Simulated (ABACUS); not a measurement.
# Band-structure run, with input and output: SiO$_{2}$ (part 2 of 2)

Continued. System: SiO$_{2}$ (9 atoms in the cell). Method: Kohn-Sham DFT of a periodic cell, r2SCAN, SG15 ONCV 1.2 PBE, no spin polarisation (ABACUS 3.10.1); cutoff 1319.75 eV, fermi-dirac of 0.05 eV. The structure derives from a Materials Project entry. It belongs to a series of runs on one base structure; here: bands on the converged density.

Geometry of the input (Å; fractional positions):
```
4.9166  0.0000  0.0000
-2.4583  4.2579  0.0000
0.0000  0.0000  5.4316
Si 0.4688  0.0000  0.6667
Si 0.5312  0.5312  0.0000
Si 0.0000  0.4688  0.3333
O  0.7314  0.1445  0.4522
O  0.8555  0.5869  0.1188
O  0.4131  0.2686  0.7855
O  0.2686  0.4131  0.2145
O  0.5869  0.8555  0.8812
O  0.1445  0.7314  0.5478
```

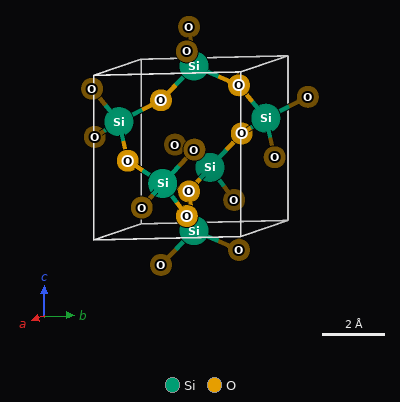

**Figure 1.** The structure (ball-and-stick view of the cell of the calculation, seen slightly off an axis; neighbours outside the cell are drawn fainter).

**The program's output, continued**
```
 k(2/57) Iter steps (avg)=31 threshold=1e-07
 k(3/57) Iter steps (avg)=31 threshold=1e-07
 k(4/57) Iter steps (avg)=26 threshold=1e-07
 k(5/57) Iter steps (avg)=26 threshold=1e-07
 k(6/57) Iter steps (avg)=30 threshold=1e-07
 k(7/57) Iter steps (avg)=30 threshold=1e-07
 k(8/57) Iter steps (avg)=31 threshold=1e-07
 k(9/57) Iter steps (avg)=31 threshold=1e-07
 k(10/57) Iter steps (avg)=29 threshold=1e-07
 k(11/57) Iter steps (avg)=32 threshold=1e-07
 k(12/57) Iter steps (avg)=29 threshold=1e-07
 k(13/57) Iter steps (avg)=30 threshold=1e-07
 k(14/57) Iter steps (avg)=30 threshold=1e-07
 k(15/57) Iter steps (avg)=28 threshold=1e-07
[... levels at 15 k points of this process ...]

 Density error is 0.00000000000
                          Error Threshold = 1.00000000000e-07
----------------------------------------------------------
     Energy           Rydberg                 eV
----------------------------------------------------------
 E_KohnSham     -216.3699203928      -2943.8637931481
 E_KS(sigma->0) -216.3699203928      -2943.8637931481
 E_Harris       -216.3699203928      -2943.8637931481
 E_band         -18.0361056291       -245.3938062852
 E_one_elec     -104.2287035888      -1418.1042639613
 E_Hartree      77.7277422554        1057.5401873491
 E_xc           -50.9493804966       -693.2018843233
 E_Ewald        -138.9195785628      -1890.0978322125
 E_entropy(-TS) -0.0000000000        -0.0000000000
 E_descf        0.0000000000         0.0000000000
 E_exx          0.0000000000         0.0000000000
 E_Fermi        0.2490836090         3.3889563606
----------------------------------------------------------

 charge density convergence is achieved
 final etot is -2943.8637931 eV
 EFERMI = 3.3889563606 eV

 STATE ENERGY(eV) AND OCCUPATIONS    NSPIN == 1
 1/15 kpoint (Cartesian) = 0.0000 0.0000 0.0000 (12399 pws)
       1       -18.5096      0.0350877
       2       -17.0210      0.0350877
       3       -17.0210      0.0350877
       4       -16.3917      0.0350877
       5       -16.3683      0.0350877
       6       -16.3683      0.0350877
       7       -6.35000      0.0350877
       8       -6.35000      0.0350877
       9       -3.46368      0.0350877
      10       -3.43388      0.0350877
      11       -3.25284      0.0350877
      12       -3.25284      0.0350877
      13      -0.936170      0.0350877
      14      -0.936170      0.0350877
      15      -0.707109      0.0350877
      16      -0.442099      0.0350877
      17       0.526692      0.0350877
      18       0.526692      0.0350877
      19       0.553626      0.0350877
      20        1.00184      0.0350877
      21        1.00184      0.0350877
      22        1.32640      0.0350877
      23        1.72326      0.0350877
      24        1.72326      0.0350877
      25        8.54927    5.28759e-47
      26        12.1997    1.03719e-78
      27        12.1997    1.03719e-78
      28        12.6730    8.03394e-83
      29        12.6730    8.03393e-83
      30        13.9263        0.00000
      31        14.6632        0.00000
      32        15.2671        0.00000
      33        15.7136        0.00000
      34        15.7136        0.00000
      35        16.3313        0.00000

 2/15 kpoint (Cartesian) = 0.016950 0.0097858 0.0000 (12409 pws)
       1       -18.4890      0.0350877
       2       -17.0424      0.0350877
       3       -17.0178      0.0350877
       4       -16.4009      0.0350877
       5       -16.3729      0.0350877
       6       -16.3676      0.0350877
       7       -6.36020      0.0350877
       8       -6.30250      0.0350877
       9       -3.47360      0.0350877
      10       -3.43098      0.0350877
      11       -3.29004      0.0350877
      12       -3.21133      0.0350877
      13      -0.980372      0.0350877
      14      -0.921362      0.0350877
      15      -0.697529      0.0350877
      16      -0.387261      0.0350877
      17       0.453207      0.0350877
      18       0.518914      0.0350877
      19       0.551474      0.0350877
      20       0.984460      0.0350877
      21        1.00337      0.0350877
      22        1.29701      0.0350877
      23        1.73937      0.0350877
      24        1.74750      0.0350877
      25        8.66414    5.31498e-48
      26        12.1916    1.21887e-78
      27        12.2198    6.94618e-79
      28        12.6727    8.07850e-83
      29        12.7090    3.90999e-83
      30        13.9655        0.00000
      31        14.5425        0.00000
      32        15.2100        0.00000
      33        15.5922        0.00000
      34        15.6335        0.00000
      35        16.4645        0.00000

 3/15 kpoint (Cartesian) = 0.033899 0.019572 0.0000 (12393 pws)
       1       -18.4287      0.0350877
       2       -17.1074      0.0350877
       3       -17.0088      0.0350877
       4       -16.4203      0.0350877
       5       -16.3846      0.0350877
       6       -16.3699      0.0350877
       7       -6.38763      0.0350877
       8       -6.16737      0.0350877
       9       -3.48876      0.0350877
      10       -3.44277      0.0350877
      11       -3.37777      0.0350877
      12       -3.10449      0.0350877
      13       -1.06252      0.0350877
      14      -0.878384      0.0350877
      15      -0.674093      0.0350877
      16      -0.279518      0.0350877
      17       0.255305      0.0350877
      18       0.490206      0.0350877
      19       0.544684      0.0350877
      20       0.948004      0.0350877
      21        1.01053      0.0350877
      22        1.23158      0.0350877
      23        1.76835      0.0350877
      24        1.80668      0.0350877
      25        8.98776    8.21449e-51
      26        12.1836    1.43068e-78
      27        12.2673    2.68320e-79
      28        12.6978    4.89396e-83
      29        12.8086    5.33359e-84
      30        14.0009        0.00000
      31        14.2689        0.00000
      32        15.0808        0.00000
      33        15.4577        0.00000
      34        15.5990        0.00000
      35        16.4388        0.00000

 4/15 kpoint (Cartesian) = 0.050849 0.029357 0.0000 (12385 pws)
       1       -18.3332      0.0350877
       2       -17.2142      0.0350877
       3       -16.9961      0.0350877
       4       -16.4396      0.0350877
       5       -16.3992      0.0350877
       6       -16.3768      0.0350877
       7       -6.42413      0.0350877
       8       -5.96692      0.0350877
       9       -3.57110      0.0350877
      10       -3.49439      0.0350877
      11       -3.40250      0.0350877
      12       -2.95986      0.0350877
      13       -1.12606      0.0350877
      14      -0.817492      0.0350877
      15      -0.653029      0.0350877
      16      -0.183824      0.0350877
      17    8.71762e-05      0.0350877
      18       0.436874      0.0350877
      19       0.519044      0.0350877
      20       0.918535      0.0350877
      21        1.01560      0.0350877
      22        1.18214      0.0350877
      23        1.78319      0.0350877
      24        1.87548      0.0350877
      25        9.46777    5.56168e-55
      26        12.2044    9.45157e-79
      27        12.3073    1.20543e-79
      28        12.7614    1.37177e-83
      29        12.9565    2.77203e-85
      30        13.8029        0.00000
      31        14.1320        0.00000
      32        15.0012        0.00000
      33        15.4291        0.00000
      34        15.6122        0.00000
      35        15.9883        0.00000

 5/15 kpoint (Cartesian) = 0.067798 0.039143 0.0000 (12385 pws)
       1       -18.2122      0.0350877
       2       -17.3512      0.0350877
       3       -16.9827      0.0350877
       4       -16.4531      0.0350877
       5       -16.4128      0.0350877
       6       -16.3857      0.0350877
       7       -6.45960      0.0350877
       8       -5.73993      0.0350877
       9       -3.74207      0.0350877
      10       -3.49010      0.0350877
      11       -3.41096      0.0350877
      12       -2.80870      0.0350877
      13       -1.14804      0.0350877
      14      -0.780814      0.0350877
      15      -0.644058      0.0350877
      16      -0.254205      0.0350877
      17     -0.0801419      0.0350877
      18       0.362401      0.0350877
      19       0.461023      0.0350877
      20       0.906638      0.0350877
      21       0.999943      0.0350877
      22        1.19382      0.0350877
      23        1.77581      0.0350877
      24        1.93476      0.0350877
      25        10.0380    6.19393e-60
      26        12.1849    1.39522e-78
      27        12.3424    5.97460e-80
      28        12.7918    7.46927e-84
      29        13.1490    5.89624e-87
      30        13.5828        0.00000
      31        14.1050        0.00000
      32        14.9827        0.00000
      33        15.3725        0.00000
      34        15.5202        0.00000
      35        15.6616        0.00000

 6/15 kpoint (Cartesian) = 0.084748 0.048929 0.0000 (12382 pws)
       1       -18.0888      0.0350877
       2       -17.4886      0.0350877
       3       -16.9725      0.0350877
       4       -16.4602      0.0350877
       5       -16.4225      0.0350877
       6       -16.3930      0.0350877
       7       -6.48496      0.0350877
       8       -5.54671      0.0350877
       9       -3.89003      0.0350877
      10       -3.47590      0.0350877
      11       -3.42717      0.0350877
      12       -2.69095      0.0350877
      13       -1.12184      0.0350877
      14      -0.837395      0.0350877
      15      -0.660317      0.0350877
      16      -0.308464      0.0350877
      17     -0.0592149      0.0350877
      18       0.294140      0.0350877
      19       0.390057      0.0350877
      20       0.905981      0.0350877
      21       0.989692      0.0350877
      22        1.22892      0.0350877
      23        1.75732      0.0350877
      24        1.97375      0.0350877
      25        10.6153    6.00191e-65
      26        11.9445    1.70726e-76
      27        12.4536    6.46768e-81
      28        12.7162    3.38797e-83
      29        13.3473    1.11678e-88
      30        13.5756        0.00000
      31        14.1661        0.00000
      32        14.8430        0.00000
      33        14.9904        0.00000
      34        15.5662        0.00000
      35        15.6797        0.00000

[... levels at 9 further k points ...]

 --------------------------------------------
 !FINAL_ETOT_IS -2943.863793148092 eV
 --------------------------------------------

 Output bands in file: OUT.SiO2/BANDS_1.dat
```

**Key numbers**

| quantity | value |
| --- | --- |
| outcome | converged |
| space group (tolerance 0.01 Å) | P3₂21 (154) |
| electrons treated | 48 |
| Fermi energy of the self-consistent step | 3.291 eV |
| gap on the band path | 6.53 eV |

Hardware used: 4 MPI ranks of Intel Xeon Platinum 8259CL (Skylake/Cascade Lake). The host was shared with other jobs.
